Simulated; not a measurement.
Input

```
crystal:
  lattice:
    - [5.9136804077, 0.0, 0.0]
    - [-2.9568402038, 5.1213974629, 0.0]
    - [0.0, 0.0, 24.6413998336]
  atoms:
    - { symbol: Ta, position: [0.3333333333, 0.1666666667, 0.3246568804] }
    - { symbol: Ta, position: [0.3333333333, 0.6666666667, 0.3246568804] }
    - { symbol: Ta, position: [0.8333333333, 0.1666666667, 0.3246568804] }
    - { symbol: Ta, position: [0.8333333333, 0.6666666667, 0.3246568804] }
    - { symbol: Ta, position: [0.5835340971, 0.1667783371, 0.4210290879] }
    - { symbol: Ta, position: [0.5834215269, 0.666840123, 0.4211179832] }
    - { symbol: Ta, position: [0.083473808, 0.1670528008, 0.4210599619] }
    - { symbol: Ta, position: [0.0834529367, 0.6668118341, 0.4211282726] }
    - { symbol: Ta, position: [-0.1663948019, 0.4166372424, 0.5176010605] }
    - { symbol: Ta, position: [-0.1667429083, -0.0827681133, 0.5172892511] }
    - { symbol: Ta, position: [0.3331387129, 0.4172859991, 0.5175715127] }
    - { symbol: Ta, position: [0.3337696195, -0.0830156426, 0.5175081495] }
basis:
  ecutwfc: 420
kpoints:
  mp_grid: { grid: [4, 4, 1] }
hamiltonian:
  xc: pbe
  dispersion: d3bj
scf:
  occupations: { method: gaussian, width: 0.1 }
output:
  forces: true
  eigenvalues: true
  write_density: true
  volumetric_format: npy
efield:
  axis: 3
  dipole_correction: true
  ramp_width: 0.04
```

Launched as:

```sh
dft run input.yaml --threads 4 --pin off --max-ram 10240MiB --backend cpu --events-out ev --progress --plain --runs-dir out
```

These are results of an electronic-structure code, DFT PBE+D3(BJ), scalar-relativistic, plane waves, PAW, not measurements.

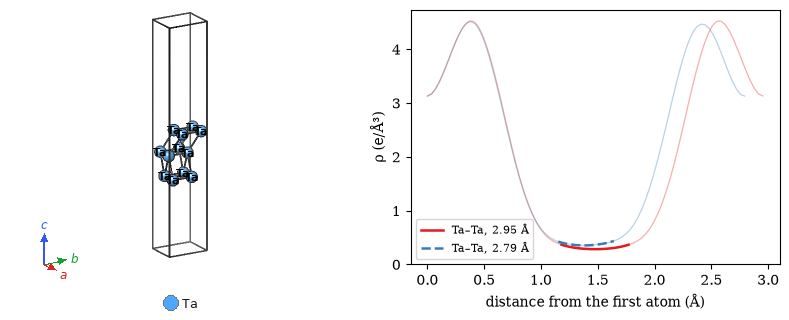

Ta (slab). Valence pseudo-density along straight lines between neighbouring atoms. Thin, pale parts lie inside the atomic spheres. The structure is drawn too.

Core electrons are frozen (PAW), and the valence fields are smoothed inside the atomic spheres.

**Compare the contacts.**

Ta–Ta (2.95 Å): ρ is about 0.28 e/Å³ halfway.
Ta–Ta (2.79 Å): the density is about 0.35 e/Å³ at the midpoint.

Timing: a run of the PBE+D3(BJ) single point behind this (12 atoms in its input) took 7.5 s of wall time on 4 threads of Intel Xeon 6975P-C (Granite Rapids), with a peak memory of 1.7 GiB. The host was shared with other jobs. The program was a development build.
